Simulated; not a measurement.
**Single-point calculation of Ta**

The run: single-point calculation of Ta (Im-3m, 1 atom in the cell). Method and program: DFT PBE, scalar-relativistic, plane waves, PAW, no spin polarisation.

The structure derives from an entry of the Crystallography Open Database. It belongs to a series of runs on one base structure; here: the database's cell and atoms. Figures and captions count atoms from 1; the log counts them from 0 in places.

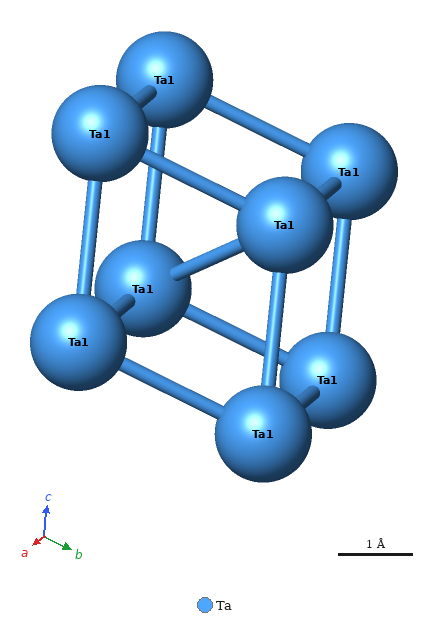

*The structure as given in the input (ball-and-stick view of the cell of the calculation, seen slightly off an axis; atoms are numbered from 1 in the order of the input).*

Near neighbours in the crystal (not all of them lie inside the picture): Ta has 8 Ta at 2.86 Å.

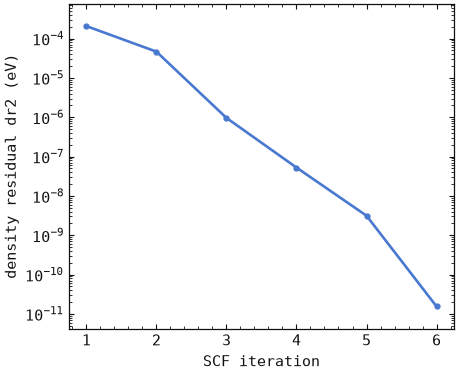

*Convergence of the self-consistent field: density residual dr2 against the SCF iteration.*

The residual falls at every step.

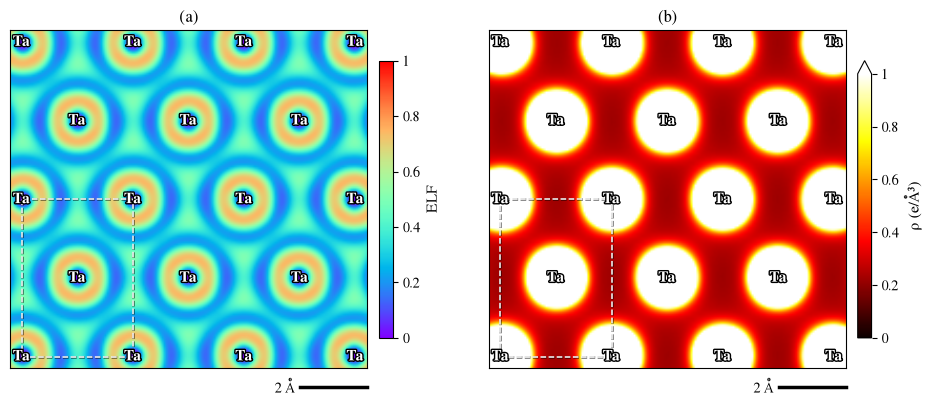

*(a) ELF; (b) valence electron density on the (011̄) plane of the conventional cell.*

The section cuts through Ta sites. Ta–Ta (2.86 Å): the density is about 0.31 e/Å³ at the midpoint; the ELF is about 0.30 at the midpoint (no localised pair between them). Away from the nuclei the density in this plane falls to 0.22 e/Å³ at its lowest. The strong features right at Ta lie inside the PAW spheres (semicore, d or f shells) and say nothing about bonding. The fields are those of the smooth PAW valence density.

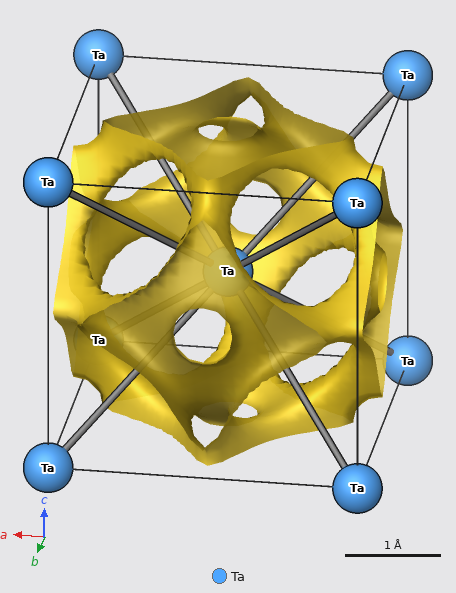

*Isosurface of the ELF at 0.45 (yellow), seen at an oblique angle. Core shells and regions of very low density are left out. Sticks mark near contacts. The outline is the cell set on symmetry axes.*

Values along some short contacts: Ta–Ta (2.86 Å): the ELF is about 0.30 at the midpoint (no shared electron pair).

The input and output of the run follow.

### Input file
```yaml
crystal:
  lattice:
    - [-1.65128, 1.65128, 1.65128]
    - [1.65128, -1.65128, 1.65128]
    - [1.65128, 1.65128, -1.65128]
  atoms:
    - { symbol: Ta, position: [0.0, 0.0, 0.0] }
basis:
  ecutwfc: 420
kpoints:
  mp_grid: { grid: [18, 18, 18] }
hamiltonian:
  xc: pbe
scf:
  occupations: { method: gaussian, width: 0.1 }
output:
  forces: true
  stress: true
  eigenvalues: true
  populations: true
  write_density: true
  write_potential: true
  elf: true
  volumetric_format: npy
```

Launch command:
```bash
dft run input.yaml --threads 1 --pin off --max-ram 2560MiB --backend cpu --events-out ev --progress --plain --runs-dir out
```

### What the program printed
```
Engine: dft, x86_64-unknown-linux-gnu
Pseudopotentials: kind: paw
Pseudopotential: Ta, paw, valence charge 13, recommended cutoff 420 eV (normal), Ta.paw
Functional definition: PBE
  parameter kappa = 0.804
  parameter beta = 0.06672455060314922
  exchange = pbe_x(kappa = kappa, mu = beta*pi^2/3)
  correlation = pbe_c(beta = beta)
Crystal: 1 atoms, lattice volume = 18.010 Å³
Basis set: ecut = 420 eV, 369 PW (Γ), exchange–correlation on 40×40×40 points (8 copies of the dense FFT grid, shifted against one another)
Bands: 11, of which v1, the nominal top of the filled ones, is band 7 counted from 1 (6 counted from 0)
Symmetry: 48 space group operations
Space group: Im-3m (ITA 229), of the structure as read, at distance tolerance 2.6e-5 Å
k-points: 195 of 5832
Non-local potential: Ta, projectors of the file, l = 0: 3, l = 1: 2, l = 2: 2, l = 3: 1
PAW form: soft (Blöchl's): semilocal exchange-correlation on the pseudo side does not see the compensation charge
PAW one-centre angular grid: Ta, 590 points (default); XC on 64 Gauss nodes
Initial density: superposition of atomic densities (neutral atoms: chi_scale 0, normalization atom), corrected by the library's trained network
Initial wavefunctions: pseudopotential atomic-orbital guess
Functional: x = pbe(κ = 0.804, μ = 0.2195149727645171), c = pbe(β = 0.06672455060314922)
SCF iter   1: F=—  HF=-9932.252058 eV  |F-HF|=—  |Δ(HF+E_count)|=         —  Δρ=2.10e-3  dr2=2.08e-4  ethr=1.77e-3  ⟨swp⟩=5.1  Hψ=12028  notcnv=0
preconditioner: auto → none  [metal: Δε(μ)=0.020 eV  Ē_g=8.312 eV  σ=0.100 eV  W_gap=0.11  n_scr=0 (ndim 8)  ℏωp=19.6 eV  f_vac=0.000  D(μ)=1.21/eV (n_scr^D=12)]
SCF iter   2: F=—  HF=-9932.251930 eV  |F-HF|=—  |Δ(HF+E_count)|=   1.28e-4  Δρ=9.87e-4  dr2=4.66e-5  ethr=1.60e-6  ⟨swp⟩=2.2  Hψ=4733  notcnv=0
SCF iter   3: F=—  HF=-9932.252002 eV  |F-HF|=—  |Δ(HF+E_count)|=   7.18e-5  Δρ=1.52e-4  dr2=9.64e-7  ethr=3.58e-7  ⟨swp⟩=2.0  Hψ=2553  notcnv=0
iter 4 did not close the SCF: its close was put off for the readings that it lacked (scf_convergence_deferred on its scf_iter line)
SCF iter   4: F=-9932.252003 eV  HF=-9932.252003 eV  |F-HF|=2.11e-8  |Δ(HF+E_count)|=   8.45e-7  Δρ=3.21e-5  dr2=5.27e-8  ethr=7.41e-9  ⟨swp⟩=2.0  Hψ=3251  notcnv=0
iter 5 did not close the SCF: its close was put off for the readings that it lacked (scf_convergence_deferred on its scf_iter line)
SCF iter   5: F=-9932.252003 eV  HF=-9932.252003 eV  |F-HF|=1.40e-9  |Δ(HF+E_count)|=   1.66e-8  Δρ=8.18e-6  dr2=3.14e-9  ethr=4.05e-10  ⟨swp⟩=1.4  Hψ=2249  notcnv=0
SCF iter   6: F=-9932.252003 eV  HF=-9932.252003 eV  |F-HF|=9.09e-12  |Δ(HF+E_count)|=   1.08e-9  Δρ=4.70e-7  dr2=1.55e-11  ethr=2.42e-11  ⟨swp⟩=5.9  Hψ=10605  notcnv=0
SCF 1 converged in 6 iterations: F = -9932.252003 eV  dr2 = 1.55e-11
  greatest PAW one-centre occupation: 0.999 electrons in one spin orbital (limit 2), on the Ta atom at site 0 (counted from 0), in its partial waves of l = 0
SCF converged after 6 iterations
Free energy (F): -9932.252003 eV
Harris-Foulkes:  -9932.252003 eV  (|F-HF|=9.09e-12)
Internal energy: -9932.245950 eV  (E = F + TS)
E sigma→0 (E₀):  -9932.248976 eV
Entropy (-TS):   -0.006053 eV (-6.053 meV/atom)
Fermi energy:    18.654508 eV
--- Per-component energies (eV) ---
  E_band       = -103.268810
  E_kinetic    = 366.195056
  E_local      = -547.449776  (includes V_loc(G=0)·N_el)
  E_nonlocal   = 14.912190
  E_hartree    = 190.153154
  E_xc         = -218.545706
  E_vxc        = -204.164585  (∫ρ·V_xc dr)
  E_paw        = -8396.699586  (= ΣΔE_a)
  E_vpaw       = -113.068104  (= ΣTr[D̂ρ^β])
  E_aug_tail   = 0.000163  (compensation charges beyond the density's cutoff)
  E_ewald      = -1340.811443
  E_smearing   = -0.006053  (= −TS)
  E_closure    = 0.000000  (closes the sum)
  Σ components = -9932.252003   (vs F -9932.252003, Δ=0.00e0)
--- Forces (eV/Å), atoms counted from 1 ---
  atom   1  Ta    -0.00000000     0.00000000     0.00000000
  max |Σ_I F_I| component: 3.29e-32 eV/Å
--- Stress (GPa, compression-positive) ---
        2.933952       0.000000       0.000000
       -0.000000       2.933952      -0.000000
        0.000000      -0.000000       2.933952
  P = ⅓ Tr σ = 2.9340 GPa (29.340 kbar)
--- Band table (eV; the first three rows and the last of 195) ---
  k-point 0: bands = ["-48.4281", "-14.3775", "-14.3775", "-14.3775", "10.7430", "19.3785", "19.3785", "19.3785", "22.6531", "22.6531", "33.2631"]
  k-point 1: bands = ["-48.4246", "-14.4161", "-14.3894", "-14.3777", "10.8807", "19.2879", "19.3532", "19.5140", "22.5026", "22.6530", "33.3885"]
  k-point 2: bands = ["-48.4145", "-14.5259", "-14.4235", "-14.3783", "11.2797", "19.0384", "19.2457", "19.9163", "22.1883", "22.6606", "33.7067"]
  k-point 194: bands = ["-48.2257", "-15.1981", "-15.1981", "-15.1981", "14.8374", "14.8374", "25.4864", "25.4864", "25.4864", "27.2515", "27.2515"]
--- Löwdin populations: 1 site ---
  site symbol       q [e]
     0     Ta     12.9136
  spilling = 0.006649 (of n_electrons = 13.000000)
```

### File populations.tsv
```
# site	symbol	l	j	q
# orbitals = lowdin
# n_electrons = 13.000000
# spilling = 0.006649
0	Ta	0_5S	-	1.949231
0	Ta	0_6S	-	0.852951
0	Ta	1_5P	-	5.978117
0	Ta	2_5D	-	4.133263
```

### Key numbers

| quantity | value |
| --- | --- |
| outcome | converged |
| space group (tolerance 0.01 Å) | Im-3m (229) |
| electrons treated | 13 |
| free energy | −9932.2520 eV |
| Fermi energy | 18.655 eV |
| gap on the k-point mesh | none (metallic) |
| pressure | 2.93 GPa |
| largest force (length of the vector) | under 0.001 eV/Å |
| hardware | 1 thread of Intel Xeon (Granite Rapids), 64 GiB of memory available, shared host |
| wall time | 1.6 s |
| peak memory | 0.37 GiB |

### Remarks

Spin–orbit coupling is left out, which matters for Ta.
